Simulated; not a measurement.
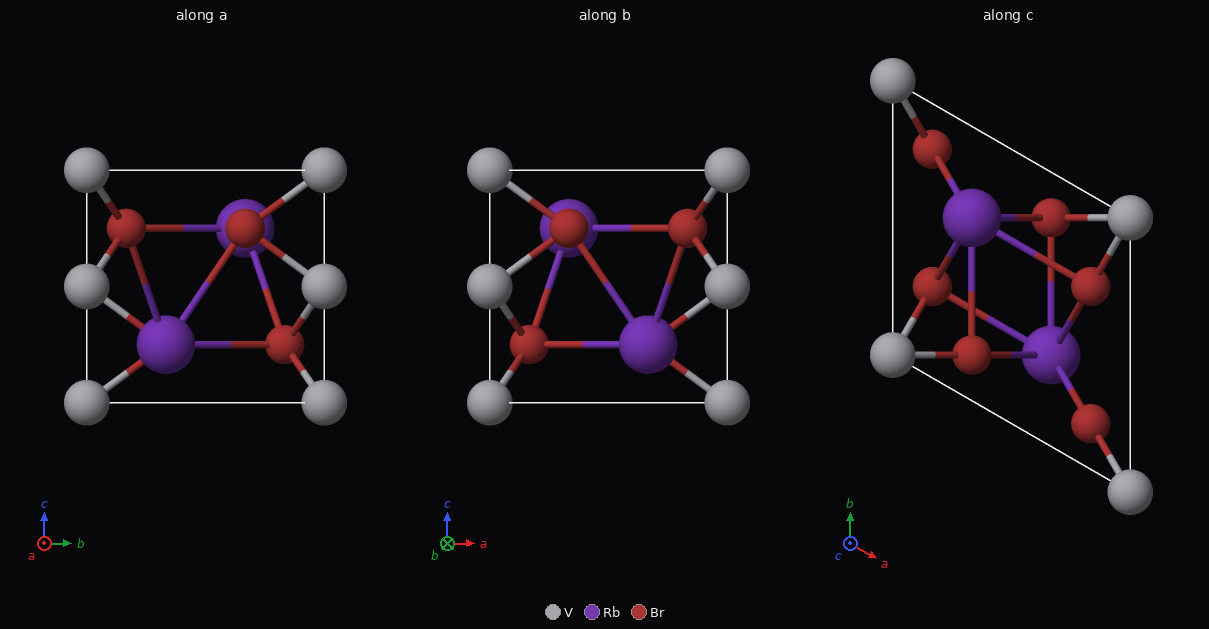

The crystal in a ball-and-stick representation, seen along the a axis, along the b axis and along the c axis. The edges of the conventional unit cell are marked.

Unit-cell dimensions: a = 7.42 Å, b = 7.42 Å, c = 6.29 Å, α = 90.00°, β = 90.00°, γ = 120.00°.

The composition is RbVBr$_{3}$.

Q: Determine the space group.

A: P6_3/mmc (No. 194), with V on 2a, Rb on 2d and Br on 6h.

Q: How do the bonded atoms link up through the crystal?

A: With all bonds counted the structure is a three-dimensional framework. Leaving out the bonds to Rb, what remains is VBr3 chains along [001].

Where the cell comes from: a structure as deposited in the Crystallography Open Database, scaled to 100.5 % of the listed volume. No relaxation was applied. It was run through an electronic-structure code as a DFT input.

Timing: the run behind this (10 atoms in its input) took 1.8 min (wall time) on one thread of Intel Xeon 6975P-C (Granite Rapids), with a peak memory of 1.5 GiB. The host was shared, so the time is rough. The program was a development build.
